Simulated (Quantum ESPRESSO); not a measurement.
System: wurtzite GaN, space group P6_3mc (No. 186), 4 atoms in the cell. The cell is scaled at fixed shape and fractional positions. At 11.54 Å³/atom, a = 3.201 Å, c = 5.200 Å (hexagonal axes). Quantum ESPRESSO; r2SCAN, SG15 PBE 1.2, no spin polarisation, no spin-orbit coupling, 6×6×3 k mesh, 1197 eV cutoff, Fermi-Dirac smearing of 0.05 eV.

At 11.54 Å³/atom the lowest conduction levels at the points plotted lie 1.98 eV (Γ), 5.40 eV (M) and 5.60 eV (K) above the valence top at Γ.

Q: How does each level move from 10.86 Å³/atom to 11.99 Å³/atom?

A: Γ falls by 0.71 eV, M falls by 0.32 eV and K stays within 0.01 eV. Straight lines against ln V have slopes of −7.1 eV at Γ, −3.2 eV at M and +0.1 eV at K. The lowest is the one at Γ, over the whole range, so among these points the gap stays direct.

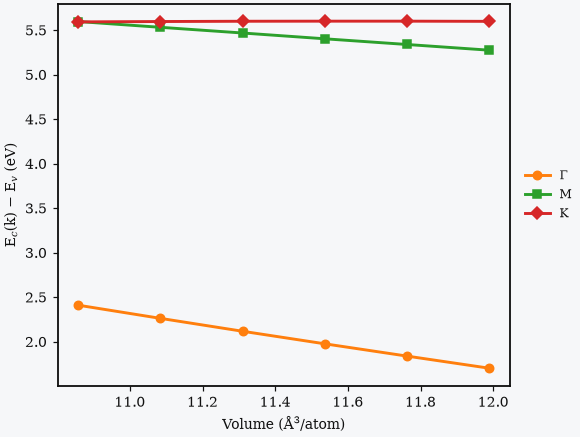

Lowest conduction level at each named k point, counted from the valence-band top at Γ.

| volume | Γ (eV) | M (eV) | K (eV) |
| --- | --- | --- | --- |
| 10.86 Å³/atom | 2.41 | 5.60 | 5.59 |
| 11.08 Å³/atom | 2.26 | 5.53 | 5.60 |
| 11.31 Å³/atom | 2.12 | 5.47 | 5.60 |
| 11.54 Å³/atom | 1.98 | 5.40 | 5.60 |
| 11.76 Å³/atom | 1.84 | 5.34 | 5.60 |
| 11.99 Å³/atom | 1.70 | 5.27 | 5.60 |

The potentials were made for another functional. LDA, GGA and most meta-GGA functionals understate gaps.

Timing: 6 timed runs behind this (r2SCAN single point; inputs of 4 atoms) needed 3.8 to 4.2 min of wall time each (median 3.9 min), on 4 MPI ranks of Arm Neoverse N1. Launch command: `OMP_NUM_THREADS=1 mpirun -n 4 pw.x -nk 2 -in pw.in > pw.out`. The hosts were shared, so the times are rough. The version of Quantum ESPRESSO was 7.5.
